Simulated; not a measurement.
A series of calculations on TiO2

Part 1: Relaxation

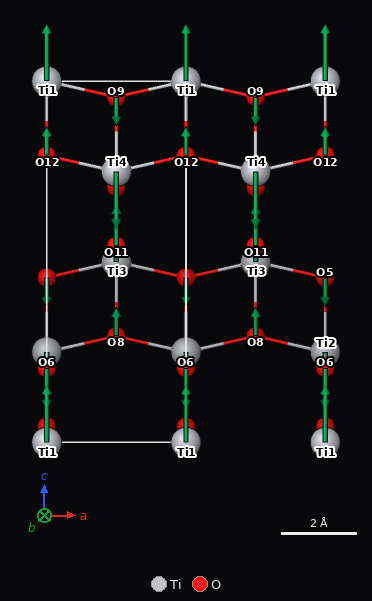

This is a relaxation of crystalline TiO$_{2}$ (set up in Imma). The starting structure is drawn; green arrows show the displacements (the part carried along by the change of the cell is left out), magnified 100 times.

The picture is a ball-and-stick view of the cell of the calculation, repeated 2 × 1 × 1 with one cell outlined, seen along the b axis.

Case: uniaxial strain along a of -1.5 %; b, c and atoms relaxed.

Level of theory: DFT r2SCAN+U, scalar-relativistic, plane waves, PAW. Settings: plane-wave cutoff 500 eV; k-point mesh 6 × 6 × 4; occupations gaussian; smearing width 0.02 eV; U Ti 4.0 eV; no spin polarisation; cell relaxed at fixed a, angles; force threshold 0.008 eV/Å; at most 40 steps.

Question: Atoms of which element are displaced furthest, and by how much?

Answer: Titanium: up to 0.016 Å, against 0.011 Å for oxygen.

Question: What happened in the run?

Answer: After 4 accepted moves (5 points after the start) the energy has fallen by 18.9 meV per cell of the calculation. Largest force component: 0.48 eV/Å at the start, 0.00011 eV/Å at the end. The pressure goes from 1.76 to 1.38 GPa. The SCF was repeated once at an unchanged geometry on a basis and grid sized afresh for the cell, which shifted the energy by 0.3 meV per cell of the calculation at most. The largest moves relative to the cell, 0.016 Å, are those of Ti atoms. Largest moves by element: Ti 0.016 Å, O 0.011 Å. The volume changes by +0.4 %, with a unchanged at 3.740 Å, b 3.811 → 3.807 Å (−0.1 %), c 9.698 → 9.744 Å (+0.5 %). Among the contacts that change: Ti–Ti 3.062 → 3.096 Å, O–Ti 1.999 → 1.981 Å, O–Ti 1.999 → 2.016 Å, Ti–Ti 3.084 → 3.067 Å. The space group stays Imma (No. 74).

Part 2: Relaxation

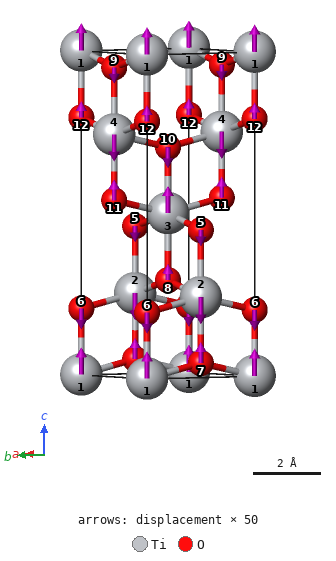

This is a relaxation of solid TiO2 (set up in Imma). The starting structure is drawn; purple arrows show the displacements (the part carried along by the change of the cell is left out), magnified 50 times.

Style: ball-and-stick. Shown: the cell of the calculation, from a free direction.

Case: uniaxial strain along a of -3.0 %; b, c and atoms relaxed.

These are results of DFT r2SCAN+U, scalar-relativistic, plane waves, PAW, not measurements.

The input:
```yaml
crystal:
  lattice:
    - [3.682670398, 0.0, 0.0]
    - [0.0, 3.8250416762, 0.0]
    - [0.0, 0.0, 9.734698476]
  atoms:
    - { symbol: Ti, position: [0.0, 0.0, 0.0016078576] }
    - { symbol: Ti, position: [0.0, 0.5, 0.2483921424] }
    - { symbol: Ti, position: [0.5, 0.5, 0.5016078576] }
    - { symbol: Ti, position: [0.5, 0.0, 0.7483921424] }
    - { symbol: O, position: [0.0, 0.5, 0.4553009272] }
    - { symbol: O, position: [0.0, 0.0, 0.2049544218] }
    - { symbol: O, position: [0.0, 0.5, 0.0450455782] }
    - { symbol: O, position: [0.5, 0.5, 0.2946990728] }
    - { symbol: O, position: [0.5, 0.0, 0.9553009272] }
    - { symbol: O, position: [0.5, 0.5, 0.7049544218] }
    - { symbol: O, position: [0.5, 0.0, 0.5450455782] }
    - { symbol: O, position: [0.0, 0.0, 0.7946990728] }
basis:
  ecutwfc: 500
kpoints:
  mp_grid: { grid: [6, 6, 4] }
hamiltonian:
  xc: r2scan
  hubbard: { sites: [{ species: Ti, l: d, u_eff: 4.0 }] }
scf:
  occupations: { method: gaussian, width: 0.02 }
output:
  forces: true
  stress: true
  eigenvalues: true
relax:
  adjacent_minimum: "off"
  f_tol: 0.008
  max_steps: 40
  cell: { stress_tol: 0.015, fix: [a, angles] }
```

Launched with:
```bash
dft run input.yaml --threads 1 --pin off --max-ram 2560MiB --backend cpu --events-out ev --progress --plain --runs-dir out
```

Q: What did the optimiser do to the structure, and how much energy did it gain?

A: The energy falls by 2.4 meV per atom in 5 accepted moves (6 points after the start). Largest force component: 0.53 eV/Å at the start, under 0.0001 eV/Å at the end. The pressure goes from 4.31 to 2.78 GPa. At 1 point the geometry stayed and the basis and grid were re-selected for the new cell (energy shift of 0.1 meV per atom at most each time). The largest moves relative to the cell, 0.016 Å, are those of Ti1, Ti2, Ti3 and Ti4. Ti3 goes along +c. By element the largest moves are Ti 0.016 Å, O 0.013 Å. The drawn cell changes as follows: a unchanged at 3.683 Å, b 3.825 → 3.816 Å (−0.2 %), c 9.735 → 9.842 Å (+1.1 %); the volume changes by +0.9 %. Near-neighbour distances that change, for instance: Ti1–Ti4 3.077 → 3.125 Å, Ti1–O12 2.014 → 2.043 Å, Ti1–Ti2 3.071 → 3.063 Å, Ti1–O9 1.896 → 1.903 Å. The space group stays Imma (No. 74). The run took 5.4 min on 1 thread of Intel(R) Xeon(R) Platinum 8375C CPU @ 2.90GHz (Ice Lake), with other jobs on the host, peak memory 1.3 GiB.

Part 3: Series

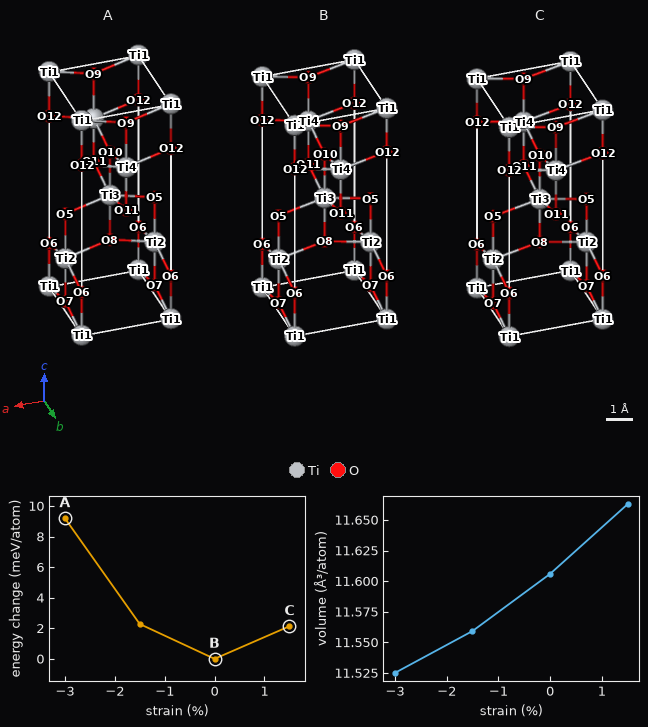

Members of a series of calculations on solid TiO2 (set up in I4_1/amd), marked on the first curve. A ball-and-stick model of the cell of the calculation, seen from a free direction.

The calculation used an electronic-structure code, DFT r2SCAN+U, scalar-relativistic, plane waves, PAW. (plane-wave cutoff 500 eV; k-point mesh 6 × 6 × 4; occupations gaussian; smearing width 0.02 eV; U Ti 4.0 eV; no spin polarisation)

Describe the series.

Answer. Uniaxial strain along a; b, c and atoms relaxed. A (strain −3.0 %): energy change 9.2 meV/atom, volume 11.53 Å³ per atom. B (strain 0.0 %): energy change 0.0 meV/atom, volume 11.61 Å³ per atom. C (strain 1.5 %): energy change 2.1 meV/atom, volume 11.66 Å³ per atom. The rest compares A with C. The volume changes by +1.2 %, with a 3.683 → 3.854 Å (+4.6 %), b 3.816 → 3.787 Å (−0.8 %), c 9.842 → 9.590 Å (−2.6 %). Among the bonded contacts that change: O–Ti 2.043 → 1.969 Å, O–Ti 1.903 → 1.968 Å, O–Ti 1.972 → 2.002 Å.
